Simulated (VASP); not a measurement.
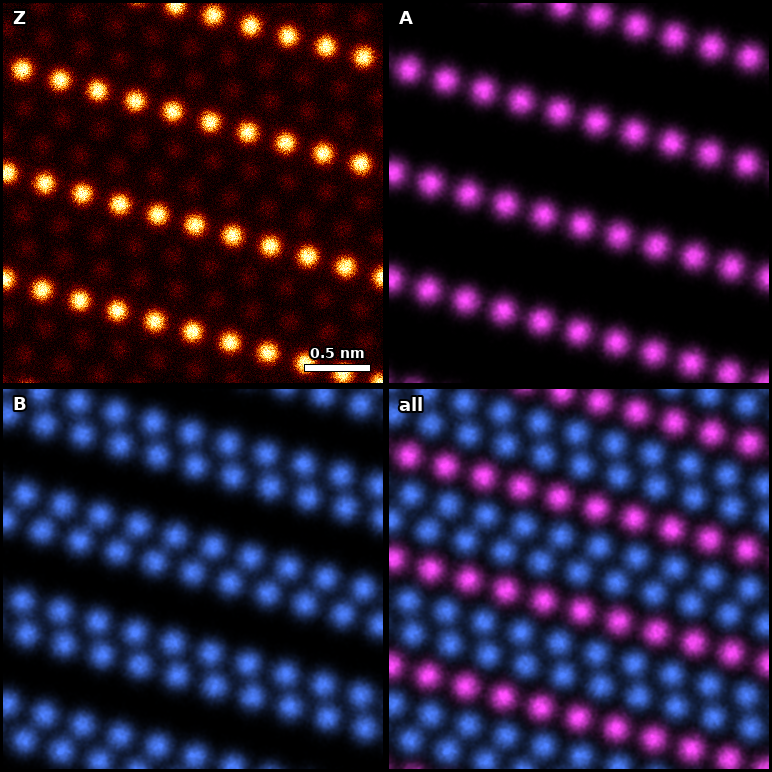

SrMg2 (P6_3/mmc, No. 194) along [100]. Panel Z: Simulated incoherent Z contrast: every atom adds Z^1.8 spread by a probe of 1.30 Å full width; channelling and multiple scattering are left out. The probe carries 25 % of its weight in a tail 2.5 times as wide. Shot noise was added. The other panels are simulated element maps (the number of atoms of one element along the beam, blurred by 1.7 Å, with counting noise; each on its own scale, no channelling); the last overlays them. Model: the geometry relaxed with VASP, VASP Kohn-Sham DFT of a periodic cell, LDA, VASP PAW LDA potentials, recommended.

```
CELL_PARAMETERS angstrom
3.55766 0.00000 0.00000
-1.77883 3.08102 0.00000
0.00000 0.00000 16.33618
ATOMIC_POSITIONS crystal
Sr 0.66667 0.33333 0.75000
Sr 0.33333 0.66667 0.25000
Mg 0.33333 0.66667 0.57325
Mg 0.33333 0.66667 0.92675
Mg 0.66667 0.33333 0.07325
Mg 0.66667 0.33333 0.42675
```

Which element does each lettered map show?

A: Sr, B: Mg. The projected cell (3.08 × 16.34 Å, 90°) holds 6 columns: 4 of Mg and 2 of Sr. No column is shared by two of the mapped elements.

Time and hardware: the LDA cell relaxation behind this (6 atoms in its input) needed 9.4 min of wall time on one MPI rank of Intel Xeon Platinum 8375C (Ice Lake). Launch command: `mpirun -np 1 vasp_std > vasp.out`. The host was shared with other jobs.
